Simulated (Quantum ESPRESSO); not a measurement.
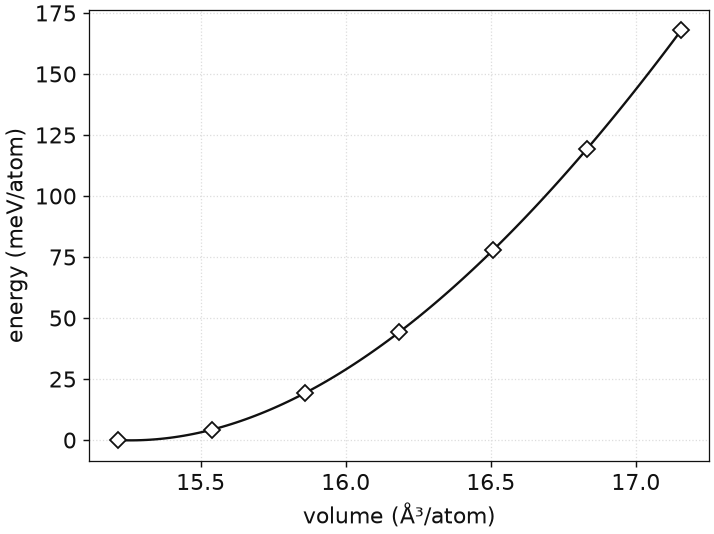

Plotted: energy against volume for TaRu, space group Pm-3m (No. 221).

The given structure:
```
CELL_PARAMETERS angstrom
3.18700 0.00000 0.00000
0.00000 3.18700 0.00000
0.00000 0.00000 3.18700
ATOMIC_POSITIONS crystal
Ta 0.50000 0.50000 0.50000
Ru 0.00000 0.00000 0.00000
```

Calculation (Quantum ESPRESSO 7.5): plane-wave DFT, no spin polarisation; energies at scaled volumes of the given cell, shape and fractions fixed, counted from the fit's minimum, third-order Birch-Murnaghan fit. Level: r2SCAN.

```csv
setting,value
k mesh,5×5×5
occupations,Fermi–Dirac
smearing width,0.05 eV
potentials,SG15 PBE 1.2
wave cutoff,1020 eV
density cutoff,4082 eV
```

This calculation gives: equilibrium volume 15.26 Å³/atom and bulk modulus 280 GPa.

Now Ta is replaced by Si on all its sites, which gives SiRu in the same structure. The second calculation uses wave cutoff 952.399 eV and k mesh 7×7×7. What happens?

The equilibrium volume falls from 15.26 to 12.44 Å³/atom (−18 %) and the bulk modulus falls from 280 to 266 GPa (−5.0 %).

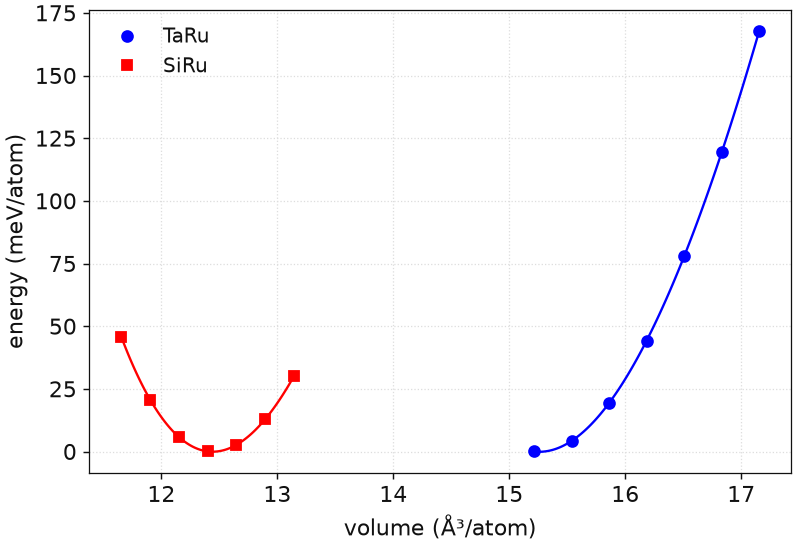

The two results together.

For TaRu, limits of the calculation: coarse k mesh; the fit and the printed pressures may not fully agree, or the minimum may lie near the end of the range; potentials made for another functional.

For SiRu, limits of the calculation: potentials made for another functional.

V0 and the bulk modulus come from third-order Birch–Murnaghan fits.

Run times: of two timed runs behind this (r2SCAN equation of state; inputs of 2 atoms), the shorter needed 4.9 min of wall time and the longer 16 min, on 2 MPI ranks of Arm Neoverse V2 or Intel Xeon 6975P-C (Granite Rapids). Launch command: `OMP_NUM_THREADS=1 mpirun -n 2 pw.x -nk 2 -in pw.in > pw.out`. The hosts were shared with other jobs.
